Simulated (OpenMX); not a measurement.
**Zr: 7 runs along one coordinate**

System: Zr (P6₃/mmc, 2 atoms in the cell).
Method: Kohn-Sham DFT of a periodic cell, PBE, OpenMX 2013 PBE set, no spin polarisation (OpenMX 3.8.5).

The 7 runs differ only in the geometry, by an even scaling of the cell at fixed fractional positions. The structure derives from an entry of the Crystallography Open Database.

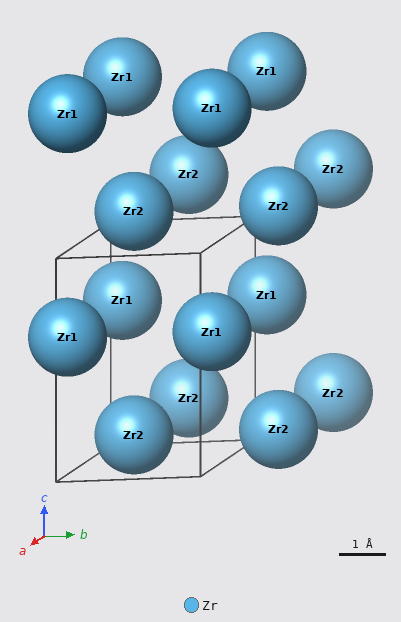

Figure 1. The structure of run 4 (spheres-only view of the cell of the calculation, repeated 2 × 2 × 2, seen slightly off an axis; atoms are numbered from 1 in the order of the input).

### Input of run 4
```
System.CurrrentDirectory             ./
System.Name                          Zr
DATA.PATH                            ./DFT_DATA13
level.of.stdout                      1
level.of.fileout                     0
Species.Number                       1
<Definition.of.Atomic.Species
  Zr  Zr7.0-s3p2d2           Zr_PBE13
Definition.of.Atomic.Species>

Atoms.Number                         2
Atoms.SpeciesAndCoordinates.Unit     FRAC
<Atoms.SpeciesAndCoordinates
    1  Zr    0.6666666667    0.3333333333    0.7500000000   6.000  6.000
    2  Zr    0.3333333333    0.6666666667    0.2500000000   6.000  6.000
Atoms.SpeciesAndCoordinates>

Atoms.UnitVectors.Unit               Ang
<Atoms.UnitVectors
     3.2320000000    0.0000000000    0.0000000000
    -1.6160000000    2.7989941050    0.0000000000
     0.0000000000    0.0000000000    5.1470000000
Atoms.UnitVectors>

scf.XcType                           GGA-PBE
scf.SpinPolarization                 off
scf.ElectronicTemperature            580.226
scf.energycutoff                     350.0
scf.maxIter                          100
scf.EigenvalueSolver                 band
scf.Kgrid                            9 9 5
scf.Mixing.Type                      rmm-diisk
scf.Init.Mixing.Weight               0.05
scf.Min.Mixing.Weight                0.001
scf.Max.Mixing.Weight                0.3
scf.Mixing.History                   25
scf.Mixing.StartPulay                8
scf.criterion                        1.0e-8
scf.stress.tensor                    on
MD.Type                              nomd
```

Command:
```bash
openmx Zr.dat -nt 1 > Zr.std
```

Run 2 has the same physical settings and fractional positions; its lattice vectors (Å) are:
```
   3.188319    0.000000    0.000000
  -1.594159    2.761165    0.000000
   0.000000    0.000000    5.077437
```

### Results, with one run withheld

```csv
run,volume per atom (Å³),"free energy per atom, from the lowest run given (meV)"
1,21.884,42.95
2,22.350,?
3,22.815,8.36
4,23.281,1.22
5,23.746,0.00
6,24.212,4.37
7,24.678,13.76
```

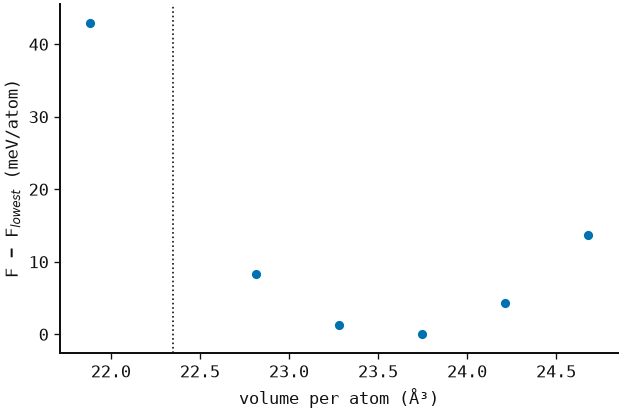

Figure 2. Free energy per atom of the runs given; the dotted line marks run 2.

Fit the runs given and predict run 2.

A cubic polynomial in V^(−2/3) (the Birch–Murnaghan form), fitted to the 6 runs given, misses them by at most 0.03 meV per atom. With x = V^(−2/3) − 0.12221 Å⁻², it reads F = 0.30789 + 1531.3 x + 1.1e+06 x² − 2.8475e+06 x³ (meV per atom). At run 2 it gives 22.07 meV per atom, and the run itself gives 22.08. The fit has its minimum at 23.608 Å³ per atom, where V d²F/dV² gives 98.5 GPa. Cell shape and fractional positions are held, so this is the stiffness under even scaling; the relaxed bulk modulus wasn't computed.

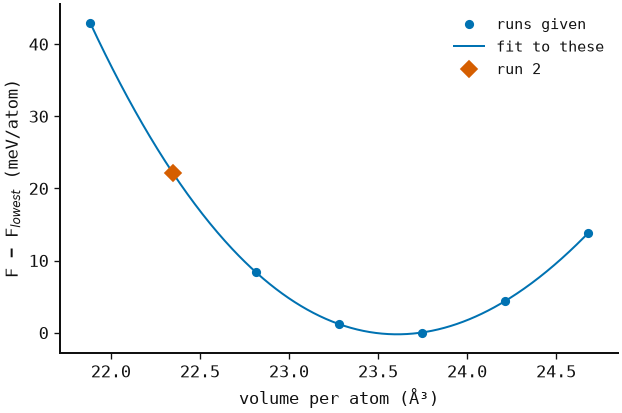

Figure 3. The fit and the withheld run.

### Some lines of the output (run 2)
```
[...]
  Cell_Volume =    301.644384313223 (Bohr^3)
        Total energy (Hartree) at MD = 1
   kloop=0
   kloop=1
   kloop=202
```

Notes: With a small basis of atomic orbitals these values can differ much from converged plane-wave results.

Run times: 7 timed runs behind this (PBE single point; inputs of 2 atoms) needed 77 to 92 s of wall time each (median 84 s), on one thread of Arm Neoverse N1. The hosts were shared, so the times are rough.
